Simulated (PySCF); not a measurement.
# Converge calculation, with input and output: Ir

The run: converge calculation of Ir (Fm-3m, 1 atom in the cell). Method and program: Kohn-Sham DFT of a periodic cell in Gaussian orbitals, PBE, DZVP-MOLOPT-SR/GTH-PBE (PySCF 2.14.0).

The structure derives from an entry of the Crystallography Open Database. The run did not end well. It belongs to a series of runs on one base structure; here: smearing width = 0.005.

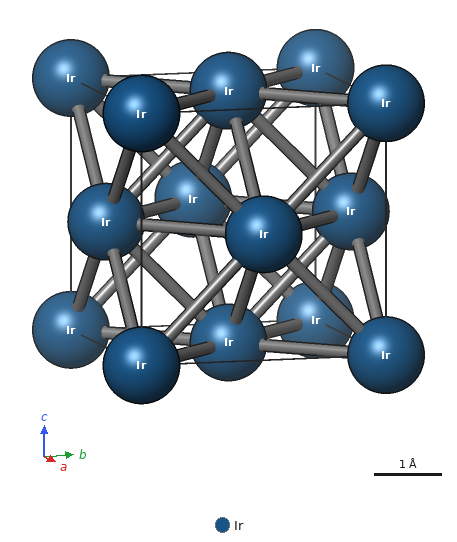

**Figure 1.** The input geometry (ball-and-stick view of the cell 4 times as large as that of the calculation, set on its symmetry axes, seen slightly off an axis). Near neighbours in the crystal (not all of them lie inside the picture): Ir has 12 Ir at 2.71 Å.

## The input
```python
import json
import numpy as np
from pyscf.pbc import gto, scf, dft, df

cell = gto.Cell()
cell.a = '''
  0.0000000000    1.9156000000    1.9156000000
  1.9156000000    0.0000000000    1.9156000000
  1.9156000000    1.9156000000    0.0000000000'''
cell.atom = '''
Ir   0.0000000000    0.0000000000    0.0000000000'''
cell.unit = 'A'
cell.basis = 'DZVP-MOLOPT-SR-GTH-q17'
cell.pseudo = 'GTH-PBE-q17'
cell.ke_cutoff = 101  # hartree
cell.exp_to_discard = 0.02
cell.precision = 1e-08
cell.space_group_symmetry = True
cell.symmorphic = False
cell.max_memory = 2940  # MB
cell.verbose = 4
cell.build()

res = {}
kpts = cell.make_kpts([6, 6, 6], space_group_symmetry=True, time_reversal_symmetry=True)
cell.space_group_symmetry = False  # the mesh holds the operations; no search on the supercells of the integral code
mf = dft.KRKS(cell, kpts, xc='pbe')
mf = mf.multigrid_numint()
mf = mf.smearing(sigma=0.00018375, method='gaussian')  # hartree
mf.conv_tol = 1e-07
mf.max_cycle = 60

mf.kernel()
res.update(converged=bool(mf.converged), e_tot=mf.e_tot, nelec=cell.nelectron, nao=cell.nao, mesh=list(map(int, cell.mesh)), a=cell.lattice_vectors().tolist(), coords=cell.atom_coords().tolist(),
           mo_energy=[np.real(x).tolist() for x in mf.mo_energy], mo_occ=[np.real(x).tolist() for x in mf.mo_occ])
res.update(e_free=mf.e_free, e_zero=mf.e_zero)
res.update(kpts=kpts.kpts_scaled_ibz.tolist(), weights=kpts.weights_ibz.tolist())
res['parts'] = {k: float(np.real(v)) for k, v in mf.scf_summary.items() if np.isscalar(v)}
json.dump(res, open('results.json', 'w'))
if not mf.converged:
    raise SystemExit('SCF not converged')

print('levels (eV)')
for i, kp in enumerate(res['kpts'][:40]):
    print('k %7.4f %7.4f %7.4f  ' % tuple(kp), ' '.join('%.3f' % (x * 27.211386) for x in res['mo_energy'][i][:14]))

mf = mf.to_khf()  # unfold to the whole mesh
kpts = mf.kpts
# Mulliken populations
dm, s = np.asarray(mf.make_rdm1()), np.asarray(mf.get_ovlp())
sites = cell.aoslice_by_atom()[:, 2:]
tot = np.einsum('kij,kji->i', dm, s).real / len(kpts)
res['mulliken'] = [cell.atom_charge(i) - tot[a0:a1].sum() for i, (a0, a1) in enumerate(sites)]
print('Mulliken charges', np.round(res['mulliken'], 5))
res['meta_lowdin'] = mf.mulliken_meta()[1].tolist()
res['done'] = True
json.dump(res, open('results.json', 'w'))
```

Machine: 2 threads of Intel Xeon @ 2.50GHz (Skylake/Cascade Lake), 32 GiB of memory available, shared host.

Launch command:
```bash
OMP_NUM_THREADS=2 python -u run.py > log
```

## Log
```
UserWarning: Electron number 17 and spin 0 are not consistent in cell

  warnings.warn('Electron number %d and spin %d are not consistent '
Discarded 0 diffused primitive functions, 0 contracted functions

PySCF version 2.14.0

[INPUT] verbose = 4
[INPUT] num. atoms = 1
[INPUT] num. electrons = 17
[INPUT] charge = 0
[INPUT] spin (= nelec alpha-beta = 2S) = 0
[INPUT] symmetry False subgroup None
[INPUT] Mole.unit = A
[INPUT] Symbol           X                Y                Z      unit          X                Y                Z       unit  Magmom
[INPUT]  1 Ir     0.000000000000   0.000000000000   0.000000000000 AA    0.000000000000   0.000000000000   0.000000000000 Bohr   0.0

nuclear repulsion = -91.5082882225637
number of shells = 4
number of NR pGTOs = 96
number of NR cGTOs = 26
basis = DZVP-MOLOPT-SR-GTH-q17
ecp = {}
lattice vectors  a1 [0.000000000, 3.619959364, 3.619959364]
                 a2 [3.619959364, 0.000000000, 3.619959364]
                 a3 [3.619959364, 3.619959364, 0.000000000]
dimension = 3
low_dim_ft_type = None
Cell volume = 94.8727
exp_to_discard = 0.02
rcut = 29.696669295988645 (nimgs = [8 8 8])
precision = 1e-08
pseudo = GTH-PBE-q17
ke_cutoff = 101
    = [25 25 25] mesh (15625 PWs)
[Cell] Point group symbol:  m-3m
time reversal: False
k-points in IBZ                         weights
  0:  0.000000,  0.000000,  0.000000    1/216
  1:  0.500000,  0.500000,  0.000000    3/216
  2:  0.500000,  0.500000,  0.500000    4/216
  3:  0.666667,  0.666667,  0.000000    6/216
  4:  0.666667,  0.666667,  0.333333    12/216
  5:  0.666667,  0.666667,  0.666667    8/216
  6:  0.833333,  0.500000,  0.333333    12/216
  7:  0.833333,  0.500000,  0.500000    24/216
  8:  0.833333,  0.666667,  0.333333    24/216
  9:  0.833333,  0.666667,  0.500000    24/216
 10:  0.833333,  0.833333, -0.000000    6/216
 11:  0.833333,  0.833333,  0.166667    24/216
 12:  0.833333,  0.833333,  0.333333    24/216
 13:  0.833333,  0.833333,  0.500000    24/216
 14:  0.833333,  0.833333,  0.666667    12/216
 15:  0.833333,  0.833333,  0.833333    8/216

******** <class 'pyscf.pbc.scf.smearing.SmearingKsymAdaptedKRKS'> ********
method = SmearingKsymAdaptedKRKS
initial guess = minao
damping factor = 0
level_shift factor = 0
DIIS = <class 'pyscf.scf.diis.CDIIS'>
diis_start_cycle = 1
diis_space = 8
diis_damp = 0
SCF conv_tol = 1e-07
SCF conv_tol_grad = None
SCF max_cycles = 60
direct_scf = True
direct_scf_tol = 1e-13

******** PBC SCF flags ********
N kpts (BZ) = 216
N kpts (IBZ) = 16
Exchange divergence treatment (exxdiv) = ewald
    madelung (= occupied orbital energy shift) = 0.10554589183686733
    Total energy shift due to Ewald probe charge = -1/2 * Nelec*madelung = -0.897140080613
DF object = <pyscf.pbc.df.fft.FFTDF object>
XC functionals = pbe
small_rho_cutoff = 0
Uniform grid, mesh = [25 25 25]
Set gradient conv threshold to 0.000316228
nelec by numeric integration = 17.000000000000032
init E= -105.335737361808
    sigma = 0.00018375  Optimized mu = 1.05719358735  entropy = 0.0516434538029
nelec by numeric integration = 17.000000000000032
    Total E(T) = -105.36476871663  Free energy = -105.364778206115  E0 = -105.364773461373
cycle= 1 E= -105.36476871663  delta_E= -0.029  |g|= 1.88  |ddm|= 20.1
    sigma = 0.00018375  Optimized mu = 0.867541126194  entropy = 0.0499337709883
nelec by numeric integration = 17.000000000000014
    Total E(T) = -105.359060241845  Free energy = -105.359069417176  E0 = -105.35906482951
cycle= 2 E= -105.359060241845  delta_E= 0.00571  |g|= 1.84  |ddm|= 23.5
    sigma = 0.00018375  Optimized mu = 0.950403583528  entropy = 0.0496322638235
nelec by numeric integration = 16.999999999999993
    Total E(T) = -105.473892572166  Free energy = -105.473901692095  E0 = -105.47389713213
cycle= 3 E= -105.473892572166  delta_E= -0.115  |g|= 0.0257  |ddm|= 10.5
    sigma = 0.00018375  Optimized mu = 0.948577775382  entropy = 0.0489320069782
nelec by numeric integration = 17.000000000000014
    Total E(T) = -105.473908438346  Free energy = -105.473917429602  E0 = -105.473912933974
cycle= 4 E= -105.473908438346  delta_E= -1.59e-05  |g|= 0.00286  |ddm|= 0.16
    sigma = 0.00018375  Optimized mu = 0.948387729775  entropy = 0.0486360051627
nelec by numeric integration = 16.999999999999982
    Total E(T) = -105.473908784453  Free energy = -105.473917721319  E0 = -105.473913252886
cycle= 5 E= -105.473908784453  delta_E= -3.46e-07  |g|= 6.47e-05  |ddm|= 0.0221
    sigma = 0.00018375  Optimized mu = 0.948392342892  entropy = 0.0486420359182
nelec by numeric integration = 17.000000000000018
    Total E(T) = -105.473908783473  Free energy = -105.473917721448  E0 = -105.473913252461
cycle= 6 E= -105.473908783473  delta_E= 9.8e-10  |g|= 7.27e-07  |ddm|= 0.000475
    sigma = 0.00018375  Optimized mu = 0.948392403569  entropy = 0.0486413057978
```

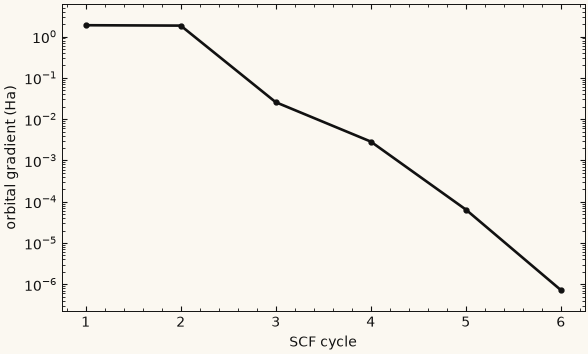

**Figure 2.** Convergence of the self-consistent field: orbital gradient against the SCF cycle. The run ended after 6 cycles.

```
nelec by numeric integration = 16.99999999999999
    Total E(T) = -105.473908783608  Free energy = -105.473917721448  E0 = -105.473913252528
Extra cycle  E= -105.473908783608  delta_E= -1.34e-10  |g|= 7.32e-07  |ddm|= 9.7e-05
converged SCF energy = -105.473908783608
levels (eV)
k  0.0000  0.0000  0.0000   -66.448 -24.283 -24.283 -24.283 15.108 22.400 22.400 22.400 25.130 25.130 41.176 47.348 47.348 47.348
k  0.5000  0.5000  0.0000   -66.359 -25.028 -24.577 -24.576 18.285 18.874 27.211 27.841 27.841 28.110 36.939 39.019 39.019 50.056
k  0.5000  0.5000  0.5000   -66.381 -25.071 -24.395 -24.395 18.112 22.290 22.290 25.527 27.253 27.253 33.681 41.903 46.570 46.570
k  0.6667  0.6667  0.0000   -66.381 -24.851 -24.504 -24.504 18.709 19.575 24.085 25.806 25.806 26.621 42.891 42.891 44.302 50.493
k  0.6667  0.6667  0.3333   -66.364 -24.819 -24.816 -24.478 19.765 20.903 22.369 24.690 26.333 31.329 36.336 37.321 45.720 48.671
k  0.6667  0.6667  0.6667   -66.398 -24.880 -24.367 -24.367 17.999 22.616 22.616 22.714 26.091 26.091 38.079 43.253 50.268 50.268
k  0.8333  0.5000  0.3333   -66.359 -24.917 -24.692 -24.582 19.394 19.999 23.176 25.308 27.845 33.158 35.026 37.206 39.744 54.508
k  0.8333  0.5000  0.5000   -66.364 -24.949 -24.625 -24.532 18.956 19.678 23.897 25.637 27.522 30.209 35.748 40.309 41.734 50.465
k  0.8333  0.6667  0.3333   -66.364 -24.899 -24.704 -24.509 20.401 20.440 21.932 24.397 26.972 32.991 33.187 40.353 41.728 50.146
k  0.8333  0.6667  0.5000   -66.375 -24.874 -24.609 -24.464 19.928 20.453 21.606 25.046 25.802 29.294 38.221 40.562 43.986 51.922
k  0.8333  0.8333 -0.0000   -66.426 -24.479 -24.357 -24.357 16.678 21.287 23.317 23.317 23.880 25.588 44.371 48.075 48.075 49.068
k  0.8333  0.8333  0.1667   -66.398 -24.768 -24.424 -24.422 18.476 20.839 22.437 23.706 25.651 26.507 40.621 45.915 47.165 49.357
k  0.8333  0.8333  0.3333   -66.375 -24.993 -24.512 -24.441 18.988 21.462 22.910 23.231 27.331 29.502 33.952 42.907 45.626 46.539
k  0.8333  0.8333  0.5000   -66.381 -24.931 -24.538 -24.395 19.133 21.751 22.430 23.188 25.765 29.019 36.192 42.886 45.194 49.872
k  0.8333  0.8333  0.6667   -66.409 -24.676 -24.442 -24.330 17.897 21.257 22.703 23.615 23.965 26.550 42.066 44.617 48.384 49.035
k  0.8333  0.8333  0.8333   -66.431 -24.486 -24.311 -24.311 16.269 21.890 22.793 22.793 24.955 24.955 43.409 44.149 50.148 50.148
Mulliken charges [-0.]
```

## Outcome

| quantity | value |
| --- | --- |
| outcome | stopped at the time limit |
| space group (tolerance 0.01 Å) | Fm-3m (225) |
| electrons treated | 17 |
| free energy | −2870.0915 eV |
| total energy | −2870.0913 eV |
| Fermi energy of the self-consistent step | 25.807 eV |
| gap on the k-point mesh | none (metallic) |
| wall time | 2.8 min (CPU time 4.9 min) |
| peak memory | 3.4 GiB |

## Diagnosis

The run was cut off by its time limit, so the output is incomplete. Further notes kept with the run: SCF converged, the step after it ran out of time.
